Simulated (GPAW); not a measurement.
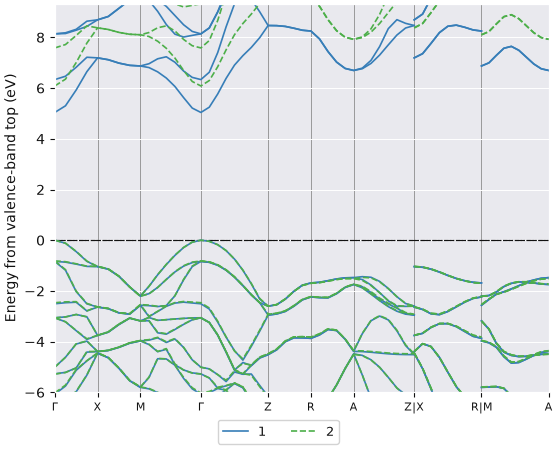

Band structures of rutile-type SiO₂, space group P4_2/mnm (No. 136), 6 atoms in the cell (a = 4.233 Å, c = 2.693 Å (tetragonal axes)), by two methods on the same cell. Each is counted from its own valence-band top.

Question: Which curve is which? The methods: r2SCAN, LDA.

Answer: 1 is LDA; 2 is r2SCAN. LDA gives a gap of 5.04 eV along the path and r2SCAN gives a gap of 6.08 eV along the path.

Settings. LDA: the program's PAW data sets (release 1.2.1) made for this functional, no spin polarisation, no spin-orbit coupling, 5×5×8 k mesh, 800 eV cutoff, Fermi-Dirac smearing of 0.05 eV (GPAW). r2SCAN: GPAW PAW data sets (gpaw-data 1.2.1), no spin polarisation, no spin-orbit coupling, 5×5×8 k mesh, 800 eV cutoff, Fermi-Dirac smearing of 0.05 eV (GPAW 26.7.0).

The cell is at −10 GPa in LDA and −6 GPa in r2SCAN. LDA, GGA and most meta-GGA functionals understate gaps. The usual form of SiO2 is α-quartz. r2SCAN: the PAW data sets were made with another functional.

Wall time of the runs with 6 atoms in the input: LDA band structure, 76 s on one thread of Intel Xeon Platinum 8488C (Sapphire Rapids); r2SCAN band structure, 5.3 min on one thread of Arm Neoverse V1. Each time covers all that its run computed. The hosts were shared, so the times are rough.
